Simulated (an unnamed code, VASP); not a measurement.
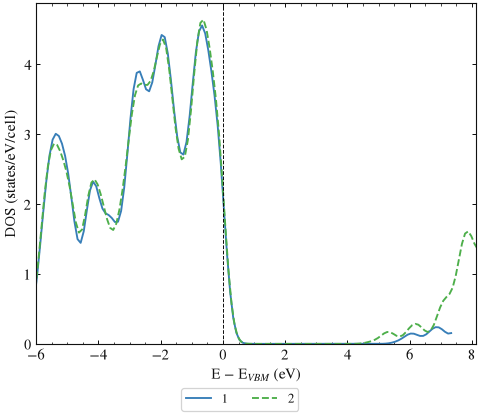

Total densities of states of Al₂O₃, space group P-6m2, 5 atoms in the cell (a = 2.884 Å, c = 9.337 Å (hexagonal axes)), by two methods on the same cell. The DOS curves are built from the levels of the k mesh with Gaussians 0.55 eV wide, which also blur the band edges; ripples of that width can come from the mesh. Each is counted from its own valence-band top.

Q: Which curve is which? The methods: LDA (unnamed-code LAPW), r2SCAN (VASP).

A: 1 is r2SCAN (VASP); 2 is LDA (unnamed-code LAPW). r2SCAN (VASP) gives a gap of 5.59 eV and LDA (unnamed-code LAPW) gives a gap of 4.77 eV.

Settings. r2SCAN (VASP): VASP PAW PBE potentials, release 64 (Al, O), no spin polarisation, no spin-orbit coupling, 12×12×4 k mesh, 520 eV cutoff, Gaussian smearing of 0.02 eV (VASP 6.6.1). LDA (unnamed-code LAPW): all-electron LAPW, no spin polarisation, no spin-orbit coupling, 11×11×3 k mesh, Fermi-Dirac smearing of 0.05 eV (unnamed code).

Gaps are the smallest over all k points computed. The two runs differ in program as well. The cell is at −7 GPa in LDA (unnamed-code LAPW) and −5 GPa in r2SCAN (VASP). LDA, GGA and most meta-GGA functionals understate gaps. The usual form of Al2O3 is corundum. r2SCAN (VASP): the PAW data sets were made with another functional.

How long it took:

- unnamed code: 28 s of wall time on 4 threads of an Intel Xeon at 2.5 GHz (Skylake/Cascade Lake), started by `dft run input.yaml --threads 4 --pin off --max-ram 12288MiB --backend cpu --events-out ev --progress --plain --runs-dir out`.

Each run was timed once on a host shared with other jobs, which can slow it. A time includes anything else that the run computed. The unnamed code was a development build. These times show the scale of the cost.
